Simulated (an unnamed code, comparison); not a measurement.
System: Mg₃V₂O₈ (orthorhombic), space group Cmce (No. 64).

Computed with the unnamed code: density functional and related methods for the ideal system with static nuclei, beside a published experiment.

| setting | value |
| --- | --- |
| method | LDA |
| wave cutoff | 420 eV |
| k mesh | 4x4x4 |

The measurement: powder XRD, Rietveld; powder.

What does the calculation give for the comparison of calculated and measured values of the lattice constant? The cases: a; b; c.

The mean deviation, computed less measured, is −0.12 Å and the mean absolute deviation 0.12 Å; every computed value is too low. The largest miss is that of b: 11.30 computed against 11.44 Å measured. The values, computed (measured): a 5.96 (6.06); b 11.30 (11.44); c 8.20 (8.32).

```tsv
value	computed lattice constant (Å)	measured
a	5.96	6.06
b	11.30	11.44
c	8.20	8.32
```

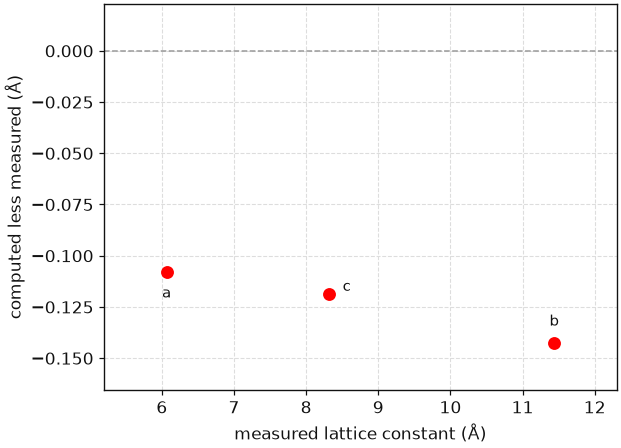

The deviations are plotted against the measured values.

Caveats: about the measurement of a: mixed-phase powder: 77% this phase, 23% triclinic Mg2V2O7; same cell edge in the same Cmce setting; measured presumably at room temperature, computed with static nuclei; about the measurement of b: mixed-phase powder: 77% this phase, 23% triclinic Mg2V2O7; same cell edge in the same Cmce setting; measured presumably at room temperature, computed with static nuclei; about the measurement of c: mixed-phase powder: 77% this phase, 23% triclinic Mg2V2O7; same cell edge in the same Cmce setting; measured presumably at room temperature, computed with static nuclei.

Notes kept with the whole set of runs made for this paper; some concern runs or levels that aren't shown here:
- Plain PBE (with or without D3, U or spin-orbit coupling) is not among the levels shown.
- r2SCAN is not among the levels shown.

Time and hardware: 4 of the runs behind this (unnamed code; inputs of 26 atoms) took 1.7 s to 1.8 min of wall time each, on 8 threads of AMD EPYC 9R45 (Zen 5) or Intel Xeon at 2.5 GHz (Skylake/Cascade Lake). For example: LDA single point, 1.7 s; LDA cell relaxation, 25 s. Launch command: `dft run input.yaml --threads 8 --pin off --max-ram 22528MiB --backend cpu --events-out ev --progress --plain --runs-dir out`. Each time covers all that its run computed. The hosts were shared with other jobs. The unnamed code was a development build.
